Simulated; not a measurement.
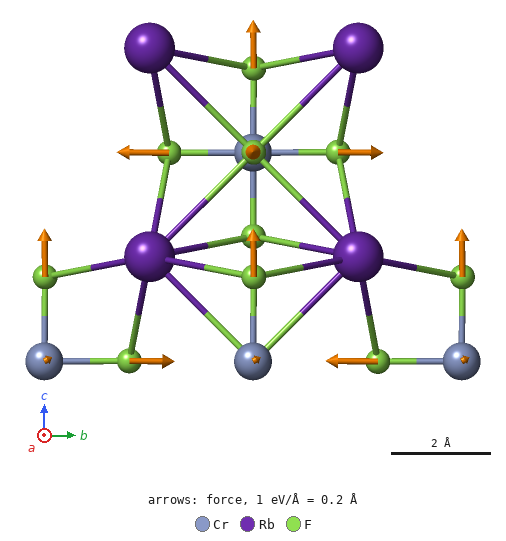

Starting geometry of a crystal of Rb₂CrF₆ (set up in Fm-3m) with the computed forces as orange arrows. A ball-and-stick model of the atoms within 5.0 Å of the atom that moves most (axes of the conventional cell (4 times the calculation's cell)), seen along the a axis. Lengths and directions refer to the drawn axes.

The start goes back to a measured structure.

These are results of DFT, PAW plane waves, PBE+U, not measurements. Settings: plane-wave cutoff 420 eV; k-point mesh 5 × 5 × 5; occupations fermi dirac; smearing width 0.1 eV; collinear spin; U = 6.67 eV on Cr d; cell and atoms relaxed; at most 60 steps.

Is this structure relaxed? If not, where do the atoms go?

It isn't relaxed: the largest force vector, on F atoms, is 5.32 eV/Å. The atoms end up moving mostly along the starting forces (cosine between the two patterns 0.99). The largest move relative to the cell is that of an F atom, 0.093 Å along −c. By element the largest moves are F 0.093 Å, Cr 0.015 Å, Rb 0.007 Å. The volume changes by +12.1 %, with a 8.432 → 8.757 Å (+3.8 %), b = c 8.432 → 8.759 Å (+3.9 %), α 90.0° → 90.2°, β 90.0° → 89.8°, γ 90.0° → 90.3°. Near-neighbour distances that change, for instance: Cr–F 1.694 → 1.857 Å, Cr–F 1.717 → 1.857 Å, F–Rb 2.999 → 3.123 Å, F–Rb 3.004 → 3.107 Å. Bond angles that change, for instance: Rb–F–Rb 164.3° → 167.8°, Rb–F–Rb 164.5° → 167.7°, Cr–F–Rb 98.2° → 95.6°. The space group (tolerance 0.01 Å) goes from P1 (No. 1) to R-3m (No. 166). The energy falls by 231 meV per atom in 12 accepted moves (15 points after the start). Largest force component: 5.3 eV/Å at the start, 0.0036 eV/Å at the end. Pressure: 19.57 GPa at the start and 0.00 GPa at the end. The SCF was repeated 3 times at an unchanged geometry on a basis and grid sized afresh for the cell, which shifted the energy by 6.1 meV per atom at most. The program noted that the start was displaced slightly to test its symmetry.

Cost: the run behind this (9 atoms in its input) took 19 min of wall time on 2 threads of Intel Xeon Platinum 8375C (Ice Lake), with a peak memory of 1.1 GiB. The command was `dft run input.yaml --threads 2 --pin off --max-ram 4096MiB --backend cpu --events-out ev --progress --plain --runs-dir out`. The host was shared, so the time is rough. The program was a development build.
